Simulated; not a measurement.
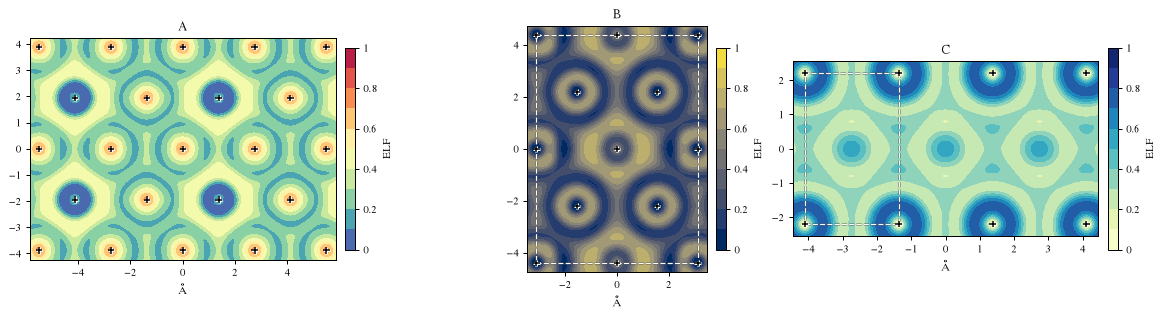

The electron localisation function of 3 systems, each on a plane through atoms (crosses mark nuclei in the plane).

Level of theory: Kohn-Sham DFT of a periodic cell, PBEsol, built-in PAW.

System 1: AlNi3, the (110) plane of the conventional cell. Space group Fm-3m; a cell that goes back to a database of computed crystals (as listed there, or changed since), not necessarily the ambient phase; computed pressure about 13 GPa in this cell; the program warned that a starting moment wasn't kept; spin-polarised, but the moments vanished.

System 2: Tc, the (100) plane of the conventional cell. Space group P6₃/mmc; computed pressure about −7 GPa in this cell.

System 3: Ti3Si, the (011) plane of the conventional cell. Space group Fm-3m; a cell that goes back to a database of computed crystals (as listed there, or changed since), not necessarily the ambient phase.

```yaml
crystal:
  lattice:
    - [6.20372, 0.00000, 0.00000]
    - [0.00000, 6.20372, 0.00000]
    - [0.00000, 0.00000, 6.20372]
  atoms:
    - { symbol: Ti, position: [0.00000, 0.00000, 0.00000] }
    - { symbol: Ti, position: [0.50000, 0.50000, 0.00000] }
    - { symbol: Ti, position: [0.50000, 0.00000, 0.50000] }
    - { symbol: Ti, position: [0.00000, 0.50000, 0.50000] }
    - { symbol: Ti, position: [0.25000, 0.25000, 0.25000] }
    - { symbol: Ti, position: [0.75000, 0.75000, 0.25000] }
    - { symbol: Ti, position: [0.75000, 0.25000, 0.75000] }
    - { symbol: Ti, position: [0.25000, 0.75000, 0.75000] }
    - { symbol: Ti, position: [0.75000, 0.25000, 0.25000] }
    - { symbol: Ti, position: [0.25000, 0.75000, 0.25000] }
    - { symbol: Ti, position: [0.25000, 0.25000, 0.75000] }
    - { symbol: Ti, position: [0.75000, 0.75000, 0.75000] }
    - { symbol: Si, position: [0.50000, 0.00000, 0.00000] }
    - { symbol: Si, position: [0.00000, 0.50000, 0.00000] }
    - { symbol: Si, position: [0.00000, 0.00000, 0.50000] }
    - { symbol: Si, position: [0.50000, 0.50000, 0.50000] }
```

> Match each panel to its system.

Panel A is system 1, AlNi3: the plane holds Ni and Al. Ni–Ni (2.38 Å): the ELF is about 0.25 at the midpoint; no localised pair shows between them. Panel B is system 3, Ti3Si: the plane holds Ti and Si. Ti–Ti (2.69 Å): the ELF is about 0.20 at the midpoint; no localised pair shows between them. Panel C is system 2, Tc: the plane holds Tc.

Time and hardware: 3 timed runs behind this (PBEsol single point; inputs of 2 to 4 atoms) needed 1.6 to 6.8 s of wall time each, on one thread of Intel Xeon at 2.3 GHz. Launch command: `dft run input.yaml --threads 1 --pin off --max-ram 3584MiB --backend cpu --events-out ev --progress --plain --runs-dir out`. The hosts were shared, and the program was a development build.
